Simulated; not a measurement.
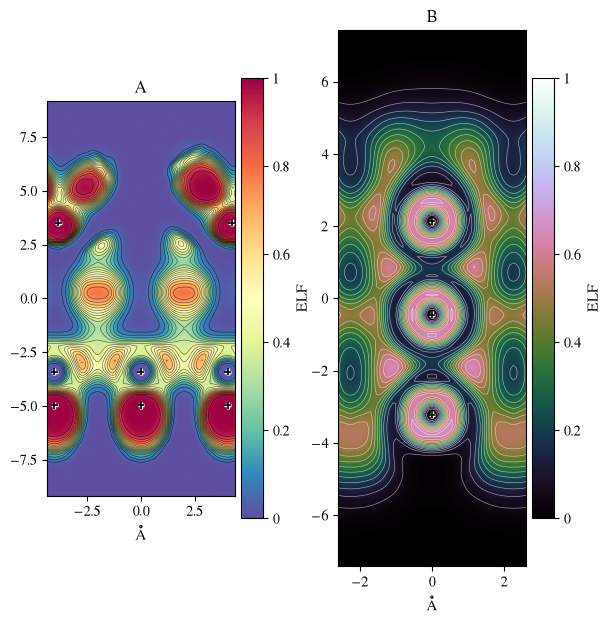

The electron localisation function of 2 systems, each on a plane through atoms (crosses mark nuclei in the plane).

Level of theory: DFT PBE+D3(BJ), scalar-relativistic, plane waves, PAW.

System 1: Ti (slab), the (010) plane of the calculation cell, a cut from vacuum to vacuum. Relaxed with some atoms or directions held in place (force components of up to 1.5 eV/Å remain); computed without spin polarisation.

```yaml
crystal:
  lattice:
    - [4.51814, 0.00000, 0.00000]
    - [-2.25907, 3.91282, 0.00000]
    - [0.00000, 0.00000, 23.45582]
  atoms:
    - { symbol: Ti, position: [0.66667, 0.33333, 0.36238] }
    - { symbol: Ti, position: [0.33333, 0.66667, 0.40170] }
    - { symbol: Ti, position: [0.00000, 0.00000, 0.44102] }
    - { symbol: Ti, position: [0.66667, 0.33333, 0.48034] }
    - { symbol: Ti, position: [0.33333, 0.66667, 0.52463] }
    - { symbol: Ti, position: [0.00000, 0.00000, 0.57189] }
    - { symbol: Ti, position: [0.66667, 0.33333, 0.59064] }
    - { symbol: Ti, position: [0.33333, 0.66667, 0.63701] }
```

System 2: Ge16H12CO (slab), the (010) plane of the calculation cell, a cut from vacuum to vacuum. Relaxed with some atoms or directions held in place (force components of up to 0.3 eV/Å remain).

Match each panel to its system.

Answer. Panel A is system 2, Ge16H12CO: the plane holds Ge and H. Panel B is system 1, Ti: the plane holds Ti. Ti–Ti (2.59 Å): the ELF is about 0.20 at the midpoint (no localised pair shows between them).

Time and hardware: of two timed runs behind this (PBE+D3(BJ) relaxation; inputs of 8 to 30 atoms), the shorter took 28 s of wall time and the longer 31 min, on 4 threads of Intel Xeon 6975P-C (Granite Rapids) or Intel Xeon Platinum 8259CL (Skylake/Cascade Lake). Launch command: `dft run input.yaml --threads 4 --pin off --max-ram 10240MiB --backend cpu --events-out ev --progress --plain --runs-dir out`. The hosts were shared, so the times are rough. The program was a development build.
